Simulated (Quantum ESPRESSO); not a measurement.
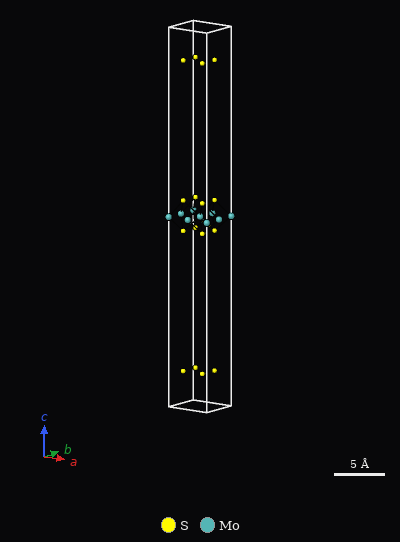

*The structure as given in the input (ball-and-stick view of the 2 × 2 repeat of the cell, with the vacuum cut short, seen slightly off an axis). An atom can appear more than once, as a periodic image.*

**Workfunction calculation, with input and output: MoS$_{4}$**

The run: workfunction calculation of MoS$_{4}$ (slab, 5 atoms in the cell). Method and program: Kohn-Sham DFT of a periodic cell, optB88-vdW, JTH 2.0 PBE, no spin polarisation (Quantum ESPRESSO 7.5).

The structure derives from a Materials Project entry. The run did not end well.

## What the program printed
```
This program is part of the open-source Quantum ESPRESSO suite
     for quantum simulation of materials; please cite
         "P. Giannozzi et al., J. Phys.:Condens. Matter 21 395502 (2009);
         "P. Giannozzi et al., J. Phys.:Condens. Matter 29 465901 (2017);
         "P. Giannozzi et al., J. Chem. Phys. 152 154105 (2020);
          URL
     in publications or presentations arising from this work. More details at

     Message from routine iosys:
     BEWARE:  force calculation with tetrahedra (not recommanded)
     file S.GGA_PBE-JTH.UPF: wavefunction(s)  3S 0S 3P 0P renormalized
     file Mo.GGA_PBE-JTH.UPF: wavefunction(s)  4S 5S 4P 0P 4D 0D renormalized

     IMPORTANT: XC functional enforced from input :
     Exchange-correlation= VDW-DF-OBK8
                           (   1   4  23   0   1   0   0)
     Any further DFT definition will be discarded
     Please, verify this is what you really want

     Message from routine setup:
     using ibrav=0 with symmetry is DISCOURAGED, use correct ibrav instead

     K-points division:     npool     =       2
     Subspace diagonalization in iterative solution of the eigenvalue problem:
     a serial algorithm will be used

     G-vector sticks info
     --------------------
     sticks:   dense  smooth     PW     G-vecs:    dense   smooth      PW
     Sum         673     439    139               206921   112257   18223

     Using Slab Decomposition

     bravais-lattice index     =            0
     lattice parameter (alat)  =       8.0000  a.u.
     unit-cell volume          =    2759.1913 (a.u.)^3
     number of atoms/cell      =            5
     number of atomic types    =            2
     number of electrons       =        38.00
     number of Kohn-Sham states=           27
     kinetic-energy cutoff     =      45.0000  Ry
     charge density cutoff     =     270.0000  Ry
     scf convergence threshold =      1.0E-07
     mixing beta               =       0.3000
     number of iterations used =            8  local-TF  mixing
     Exchange-correlation= VDW-DF-OBK8
                           (   1   4  23   0   1   0   0)

     celldm(1)=   8.000000  celldm(2)=   0.000000  celldm(3)=   0.000000
     celldm(4)=   0.000000  celldm(5)=   0.000000  celldm(6)=   0.000000

     crystal axes: (cart. coord. in units of alat)
               a(1) = (   0.752141   0.000000   0.000000 )
               a(2) = (  -0.376070   0.651373   0.000000 )
               a(3) = (   0.000000   0.000000  10.999753 )

     reciprocal axes: (cart. coord. in units 2 pi/alat)
               b(1) = (  1.329538  0.767609 -0.000000 )
               b(2) = (  0.000000  1.535219  0.000000 )
               b(3) = (  0.000000 -0.000000  0.090911 )

     PseudoPot. # 1 for S  read from file:
     S.GGA_PBE-JTH.UPF
     Pseudo is Projector augmented-wave + core cor, Zval =  6.0
     Generated using ATOMPAW code
     Shape of augmentation charge: SINC**2
     Using radial grid of  999 points,  4 beta functions with:
                l(1) =   0
                l(2) =   0
                l(3) =   1
                l(4) =   1
     Q(r) pseudized with 0 coefficients

     PseudoPot. # 2 for Mo read from file:
     Mo.GGA_PBE-JTH.UPF
     Pseudo is Projector augmented-wave + core cor, Zval = 14.0
     Generated using ATOMPAW code
     Shape of augmentation charge: SINC**2
     Using radial grid of 1076 points,  6 beta functions with:
                l(1) =   0
                l(2) =   0
                l(3) =   1
                l(4) =   1
                l(5) =   2
                l(6) =   2
     Q(r) pseudized with 0 coefficients

     atomic species   valence    mass     pseudopotential
     S                 6.00    32.06000     S ( 1.00)
     Mo               14.00    95.95000     Mo( 1.00)

     12 Sym. Ops. (no inversion) found

   Cartesian axes

     site n.     atom                  positions (alat units)
         1        S      tau(   1) = (  -0.0000000   0.4342487   1.7716182  )
         2        S      tau(   2) = (  -0.0000000   0.4342487   5.1334292  )
         3        Mo     tau(   3) = (   0.0000000   0.0000000   5.4998766  )
         4        S      tau(   4) = (  -0.0000000   0.4342487   5.8663240  )
         5        S      tau(   5) = (  -0.0000000   0.4342487   9.2281350  )

     number of k points=    14 (tetrahedron method)
                       cart. coord. in units 2pi/alat
        k(    1) = (   0.0000000   0.0000000   0.0000000), wk =   0.0200000
        k(    2) = (   0.0000000   0.1535219   0.0000000), wk =   0.1200000
        k(    3) = (   0.0000000   0.3070437   0.0000000), wk =   0.1200000
        k(    4) = (   0.0000000   0.4605656   0.0000000), wk =   0.1200000
        k(    5) = (   0.0000000   0.6140875   0.0000000), wk =   0.1200000
        k(    6) = (   0.0000000  -0.7676093   0.0000000), wk =   0.0600000
        k(    7) = (   0.1329538   0.2302828   0.0000000), wk =   0.1200000
        k(    8) = (   0.1329538   0.3838047   0.0000000), wk =   0.2400000
        k(    9) = (   0.1329538   0.5373265   0.0000000), wk =   0.2400000
        k(   10) = (   0.1329538   0.6908484   0.0000000), wk =   0.2400000
        k(   11) = (   0.2659077   0.4605656   0.0000000), wk =   0.1200000
        k(   12) = (   0.2659077   0.6140875   0.0000000), wk =   0.2400000
        k(   13) = (   0.2659077   0.7676093   0.0000000), wk =   0.1200000
        k(   14) = (   0.3988615   0.6908484   0.0000000), wk =   0.1200000

     Dense  grid:   206921 G-vectors     FFT dimensions: (  32,  32, 480)

     Smooth grid:   112257 G-vectors     FFT dimensions: (  25,  25, 375)
     Real space treatment of Q(r)

     Check: negative core charge=   -0.000004

     Initializing real-space augmentation for DENSE grid
     Message from routine real_space_q:
     integrated real space q too different from target q
     Largest difference:   0.000094 for atom type # 1

     Initial potential from superposition of free atoms

     starting charge      37.9986, renormalised to      38.0000

     negative rho (up, down):  2.208E-01 0.000E+00

     %%%%%%%%%%%%%%%%%%%%%%%%%%%%%%%%%%%%%%%%%%%%%%%%%%%%%%%%%%%%%%%%%%%%%%%%
     %                                                                      %
     % You are using vdW-DF, which was implemented by the Thonhauser group. %
     % Please cite the following two papers that made this development      %
     % possible and the two reviews that describe the various versions:     %
     %                                                                      %
     %   T. Thonhauser et al., PRL 115, 136402 (2015).                      %
     %   T. Thonhauser et al., PRB 76, 125112 (2007).                       %
     %   K. Berland et al., Rep. Prog. Phys. 78, 066501 (2015).             %
     %   D.C. Langreth et al., J. Phys.: Condens. Matter 21, 084203 (2009). %
     %                                                                      %
     % If you are calculating stress with vdW-DF, please also cite:         %
     %                                                                      %
     %   R. Sabatini et al., J. Phys.: Condens. Matter 24, 424209 (2012).   %
     %                                                                      %
     %%%%%%%%%%%%%%%%%%%%%%%%%%%%%%%%%%%%%%%%%%%%%%%%%%%%%%%%%%%%%%%%%%%%%%%%

     %%%%%%%%%%%%%%%%%%%%%%%%%%%%%%%%%%%%%%%%%%%%%%%%%%%%%%%%%%%%%%%%%%%%%%%%
     %                                                                      %
     %  vdW-DF NEWS:                                                        %
     %                                                                      %
     %  * vdW-DF3 is now available. DOI: 10.1021/acs.jctc.0c00471           %
     %    use with input_dft = 'vdW-DF3-opt1' or 'vdW-DF3-opt2'             %
     %                                                                      %
     %  * Unscreened and range-separated hybrid vdW-DF-cx functionals       %
     %    DOI: 10.1063/1.4986522 and 10.1088/1361-648X/ac2ad2               %
     %    use with input_dft = 'vdW-DF-cx0'    and 'vdW-DF-ahcx'            %
     %  * Unscreened and range-separated hybrid vdW-DF2-b86r functionals    %
     %    DOI: 10.1063/1.4986522 and DOI: 10.1103/PhysRevX.12.041003        %
     %    use with input_dft = 'vdW-DF2-br0' and 'vdW-DF2-ahbr'             %
     %                                                                      %
     %%%%%%%%%%%%%%%%%%%%%%%%%%%%%%%%%%%%%%%%%%%%%%%%%%%%%%%%%%%%%%%%%%%%%%%%

     Starting wfcs are   50 randomized atomic wfcs
     Checking if some PAW data can be deallocated...

     Self-consistent Calculation

     iteration #  1     ecut=    45.00 Ry     beta= 0.30
     Davidson diagonalization with overlap
     ethr =  1.00E-02,  avg # of iterations =  6.1

     negative rho (up, down):  2.309E-01 0.000E+00

     total energy              =    -633.75039126 Ry
     estimated scf accuracy    <       1.50002772 Ry

     iteration #  2     ecut=    45.00 Ry     beta= 0.30
     Davidson diagonalization with overlap
     ethr =  3.95E-03,  avg # of iterations =  1.1

     negative rho (up, down):  2.372E-01 0.000E+00

     total energy              =    -633.73747950 Ry
     estimated scf accuracy    <       0.24532293 Ry

     iteration #  3     ecut=    45.00 Ry     beta= 0.30
     Davidson diagonalization with overlap
     ethr =  6.46E-04,  avg # of iterations =  2.4

     negative rho (up, down):  2.413E-01 0.000E+00

     total energy              =    -633.72412520 Ry
     estimated scf accuracy    <       0.06993953 Ry

     iteration #  4     ecut=    45.00 Ry     beta= 0.30
     Davidson diagonalization with overlap
     ethr =  1.84E-04,  avg # of iterations =  6.6

     negative rho (up, down):  2.363E-01 0.000E+00

     total energy              =    -633.73086678 Ry
     estimated scf accuracy    <       0.01539398 Ry

     iteration #  5     ecut=    45.00 Ry     beta= 0.30
     Davidson diagonalization with overlap
     ethr =  4.05E-05,  avg # of iterations =  7.1

     negative rho (up, down):  2.362E-01 0.000E+00

     total energy              =    -633.73282269 Ry
     estimated scf accuracy    <       0.00296483 Ry

     iteration #  6     ecut=    45.00 Ry     beta= 0.30
     Davidson diagonalization with overlap
     ethr =  7.80E-06,  avg # of iterations =  4.2

     negative rho (up, down):  2.363E-01 0.000E+00

     total energy              =    -633.73410288 Ry
     estimated scf accuracy    <       0.00142799 Ry

     iteration #  7     ecut=    45.00 Ry     beta= 0.30
     Davidson diagonalization with overlap
     ethr =  3.76E-06,  avg # of iterations =  3.3

     negative rho (up, down):  2.347E-01 0.000E+00

     total energy              =    -633.73465465 Ry
     estimated scf accuracy    <       0.00106547 Ry

     iteration #  8     ecut=    45.00 Ry     beta= 0.30
     Davidson diagonalization with overlap
     ethr =  2.80E-06,  avg # of iterations =  4.9

     negative rho (up, down):  2.330E-01 0.000E+00

     total energy              =    -633.73519963 Ry
     estimated scf accuracy    <       0.00063147 Ry

     iteration #  9     ecut=    45.00 Ry     beta= 0.30
     Davidson diagonalization with overlap
     ethr =  1.66E-06,  avg # of iterations =  6.1

     negative rho (up, down):  2.309E-01 0.000E+00

     total energy              =    -633.73559725 Ry
     estimated scf accuracy    <       0.00081087 Ry

     iteration # 10     ecut=    45.00 Ry     beta= 0.30
     Davidson diagonalization with overlap
     ethr =  1.66E-06,  avg # of iterations =  6.0

     negative rho (up, down):  2.293E-01 0.000E+00

     total energy              =    -633.73567755 Ry
     estimated scf accuracy    <       0.00050539 Ry

[... 130 further cycles ...]
     iteration #141     ecut=    45.00 Ry     beta= 0.30
     Davidson diagonalization with overlap
     ethr =  1.22E-06,  avg # of iterations =  1.0

     negative rho (up, down):  2.296E-01 0.000E+00

     total energy              =    -633.73568532 Ry
     estimated scf accuracy    <       0.00049280 Ry

     iteration #142     ecut=    45.00 Ry     beta= 0.30
     Davidson diagonalization with overlap
     ethr =  1.22E-06,  avg # of iterations =  1.0

     negative rho (up, down):  2.296E-01 0.000E+00

     total energy              =    -633.73568397 Ry
     estimated scf accuracy    <       0.00049173 Ry

     iteration #143     ecut=    45.00 Ry     beta= 0.30
     Davidson diagonalization with overlap
     ethr =  1.22E-06,  avg # of iterations =  1.0

     negative rho (up, down):  2.296E-01 0.000E+00

     total energy              =    -633.73568067 Ry
     estimated scf accuracy    <       0.00048985 Ry

     iteration #144     ecut=    45.00 Ry     beta= 0.30
     Davidson diagonalization with overlap
     ethr =  1.22E-06,  avg # of iterations =  1.0

     negative rho (up, down):  2.296E-01 0.000E+00

     total energy              =    -633.73567469 Ry
     estimated scf accuracy    <       0.00048654 Ry

     iteration #145     ecut=    45.00 Ry     beta= 0.30
     Davidson diagonalization with overlap
     ethr =  1.22E-06,  avg # of iterations =  1.0

     negative rho (up, down):  2.296E-01 0.000E+00

     total energy              =    -633.73527826 Ry
     estimated scf accuracy    <       0.00048010 Ry

     iteration #146     ecut=    45.00 Ry     beta= 0.30
     Davidson diagonalization with overlap
     c_bands:  1 eigenvalues not converged
     ethr =  1.22E-06,  avg # of iterations = 13.1

     negative rho (up, down):  2.296E-01 0.000E+00

     total energy              =    -633.67045789 Ry
     estimated scf accuracy    <      10.36430586 Ry

     iteration #147     ecut=    45.00 Ry     beta= 0.30
     Davidson diagonalization with overlap
     ethr =  1.22E-06,  avg # of iterations = 10.5

     negative rho (up, down):  2.296E-01 0.000E+00

     total energy              =    -633.73567641 Ry
     estimated scf accuracy    <       0.00047617 Ry

     iteration #148     ecut=    45.00 Ry     beta= 0.30
     Davidson diagonalization with overlap
     ethr =  1.22E-06,  avg # of iterations =  1.0

     negative rho (up, down):  2.296E-01 0.000E+00

     total energy              =    -633.73567968 Ry
     estimated scf accuracy    <       0.00047840 Ry

     iteration #149     ecut=    45.00 Ry     beta= 0.30
     Davidson diagonalization with overlap
     ethr =  1.22E-06,  avg # of iterations =  1.0

     negative rho (up, down):  2.296E-01 0.000E+00

     total energy              =    -633.73567392 Ry
     estimated scf accuracy    <       0.00048215 Ry

     iteration #150     ecut=    45.00 Ry     beta= 0.30
     Davidson diagonalization with overlap
     ethr =  1.22E-06,  avg # of iterations =  1.0

     negative rho (up, down):  2.296E-01 0.000E+00

     total energy              =    -633.73567589 Ry
     estimated scf accuracy    <       0.00047564 Ry

     End of self-consistent calculation

     convergence NOT achieved after 150 iterations: stopping

=------------------------------------------------------------------------------=
   JOB DONE.
=------------------------------------------------------------------------------=
```

The run was set up as follows.

## Input
```
&CONTROL
  calculation = 'scf'
  prefix = 'pwscf'
  outdir = './tmp'
  pseudo_dir = './pseudo'
  tprnfor = .true.
  disk_io = 'low'
/
&SYSTEM
  ibrav = 0
  celldm(1) = 8
  nat = 5
  ntyp = 2
  ecutwfc = 45
  ecutrho = 270
  nbnd = 27
  input_dft = 'vdw-df-obk8'
  occupations = 'tetrahedra'
/
&ELECTRONS
  conv_thr = 1d-07
  electron_maxstep = 150
  mixing_beta = 0.3
  mixing_mode = 'local-TF'
  tqr = .true.
/
ATOMIC_SPECIES
S     32.0600 S.GGA_PBE-JTH.UPF
Mo    95.9500 Mo.GGA_PBE-JTH.UPF
CELL_PARAMETERS alat
  0.7521407801967   0.0000000000000   0.0000000000000
 -0.3760703901061   0.6513730228771   0.0000000000000
  0.0000000000000   0.0000000000000  10.9997532318311
ATOMIC_POSITIONS crystal
S      0.3333333300    0.6666666600    0.1610598169
S      0.3333333300    0.6666666600    0.4666858505
Mo     0.0000000000    0.0000000000    0.5000000000
S      0.3333333300    0.6666666600    0.5333141495
S      0.3333333300    0.6666666600    0.8389401831
K_POINTS automatic
10 10 1 0 0 0
```

Run as:
```bash
OMP_NUM_THREADS=1 mpirun -n 2 pw.x -nk 2 -in pw.in > pw.out
```

## What the run reported

| quantity | value |
| --- | --- |
| outcome | not converged |
| hardware | 2 threads of Arm Neoverse V2, 24 GiB of memory available, shared host |
| wall time | 11 min (CPU time 22 min) |
| peak memory | 1.2 GiB |

## Diagnosis

Settings noted for this run: conv_thr set to 1e-07; smearing set to tetrahedra (from methfessel-paxton); width removed. The run did not converge. Its last values aren't those of a finished run. Further notes kept with the run: potentials made for another functional. Notes on the run: BEWARE:  force calculation with tetrahedra (not recommanded); integrated real space q too different from target q; negative rho. Points of doubt noted for this run: potentials made for another functional; real space augmentation costs some mev and hundredths of ev per a.
